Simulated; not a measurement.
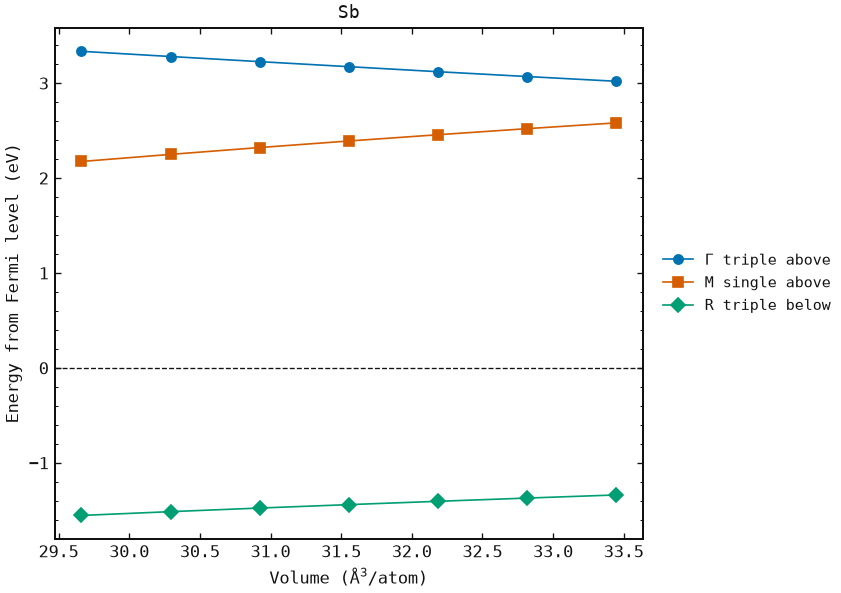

Levels at named k points against volume, from the Fermi level of each run. Each is named by its point, its degeneracy (spin aside) and its side of the Fermi level at the middle volume, where it is the nearest level on that side.

System: simple cubic Sb, space group Pm-3m, 1 atom in the cell. The cell is scaled at fixed shape and fractional positions; at the middle volume, cubic a = 3.160 Å. PBEsol, built-in PAW, no spin polarisation, no spin-orbit coupling, 8×8×8 k mesh, 420 eV cutoff, Fermi-Dirac smearing of 0.05 eV.

> How does each level move against the Fermi level from 29.66 Å³/atom to 33.45 Å³/atom?

Γ triple above goes from +3.33 to +3.02 eV, M single above goes from +2.17 to +2.58 eV and R triple below goes from −1.55 to −1.34 eV.

> Does any of these levels cross the Fermi level?

No: each stays on its side over the whole range; the nearest approach is 1.34 eV.

| volume | Γ triple above (eV) | M single above (eV) | R triple below (eV) |
| --- | --- | --- | --- |
| 29.66 Å³/atom | 3.33 | 2.17 | −1.55 |
| 30.29 Å³/atom | 3.28 | 2.25 | −1.51 |
| 30.92 Å³/atom | 3.23 | 2.32 | −1.48 |
| 31.55 Å³/atom | 3.17 | 2.39 | −1.44 |
| 32.19 Å³/atom | 3.12 | 2.46 | −1.41 |
| 32.82 Å³/atom | 3.07 | 2.52 | −1.37 |
| 33.45 Å³/atom | 3.02 | 2.58 | −1.34 |

Spin-orbit coupling is left out, which matters for Sb. The PAW data sets were made with another functional. This isn't the form of Sb at room conditions, which is rhombohedral. The Fermi level is that of this mesh and smearing. The pressure runs from −2 to −7 GPa along the series.

Wall time of the runs: PBEsol band structure, 1.1 s on 2 threads of Arm Neoverse V2; PBEsol single point (6 runs), 1.1 to 2.3 s each on one thread of Intel Xeon at 2.3 GHz. Launch command of the longest: `dft run input.yaml --threads 1 --pin off --max-ram 3584MiB --backend cpu --events-out ev --progress --plain --runs-dir out`. This isn't a like-for-like benchmark. The hosts were shared, and the program was a development build.
